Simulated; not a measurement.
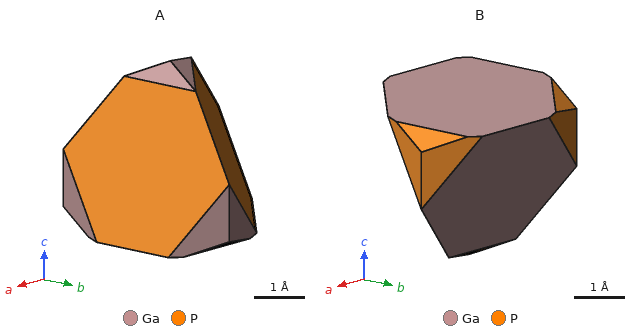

Computed Voronoi cells of the 2 sites of this structure, drawn to one scale and in one orientation; each face has the colour of the neighbour behind it.

GaP, space group R3m:H (No. 160), a = 3.741 Å, b = 3.741 Å, c = 9.545 Å, α = 90.00°, β = 90.00°, γ = 120.00°

| site | Wyckoff | x | y | z |
| --- | --- | --- | --- | --- |
| Ga | 3a | 0.6667 | 0.3333 | 0.3313 |
| P | 3a | 0.6667 | 0.3333 | 0.0854 |

Origin: coordinates from a relaxation (final pressure about 3.9 GPa) with DFT PBEsol, scalar-relativistic, plane waves, PAW.

Which cell belongs to which site?

A is Ga (10 faces above 1 % of the solid angle, 19.3 Å³, mostly facing P); B is P (10 faces above 1 % of the solid angle, 19.3 Å³, mostly facing Ga).

Cost: the PBEsol cell relaxation behind this (2 atoms in its input) took 36 s of wall time on 2 threads (processor not recorded). The program was a development build.
